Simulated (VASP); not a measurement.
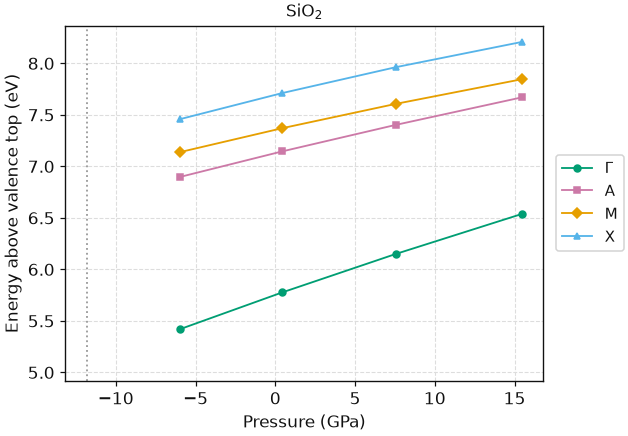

Lowest conduction level at each named k point, counted from the valence-band top at Γ. One run is left out (dotted line).

System: rutile-type SiO2, space group P4_2/mnm, 6 atoms in the cell. The cell is scaled at fixed shape and fractional positions. At 7.67 Å³/atom, a = 4.154 Å, c = 2.666 Å (tetragonal axes). Level of theory: LDA, VASP PAW LDA potentials, release 64 (Si, O), no spin polarisation, no spin-orbit coupling, 6×6×8 k mesh, 520 eV cutoff, Gaussian smearing of 0.02 eV; code VASP.

| pressure | Γ (eV) | A (eV) | M (eV) | X (eV) | volume (Å³/atom) |
| --- | --- | --- | --- | --- | --- |
| −6.0 GPa | 5.42 | 6.90 | 7.14 | 7.46 | 7.82 |
| 0.4 GPa | 5.78 | 7.14 | 7.37 | 7.71 | 7.67 |
| 7.5 GPa | 6.15 | 7.40 | 7.61 | 7.96 | 7.52 |
| 15.4 GPa | 6.54 | 7.67 | 7.84 | 8.21 | 7.36 |

**Estimate the values at −11.8 GPa.**

Fits through the other points give 5.08 eV at Γ (a parabola), 6.70 eV at A (a straight line), 6.96 eV at M (a straight line) and 7.21 eV at X (a parabola). The run itself gives 5.07, 6.66, 6.91 and 7.20 eV, within 0.05 eV of the estimates.

**Which of these conduction levels is lowest, and does that change?**

The lowest is the one at Γ, over the whole range, so among these points the gap stays direct.

LDA, GGA and most meta-GGA functionals understate gaps. The usual form of SiO2 is α-quartz.

Time and hardware: 5 timed runs behind this (LDA equation of state; inputs of 6 atoms) took 6.4 to 7.9 s of wall time each (median 6.7 s), on 2 MPI ranks of Intel Xeon Platinum 8559C (Emerald Rapids). Launch command: `mpirun -np 2 vasp_std > vasp.out`. The hosts were shared with other jobs.
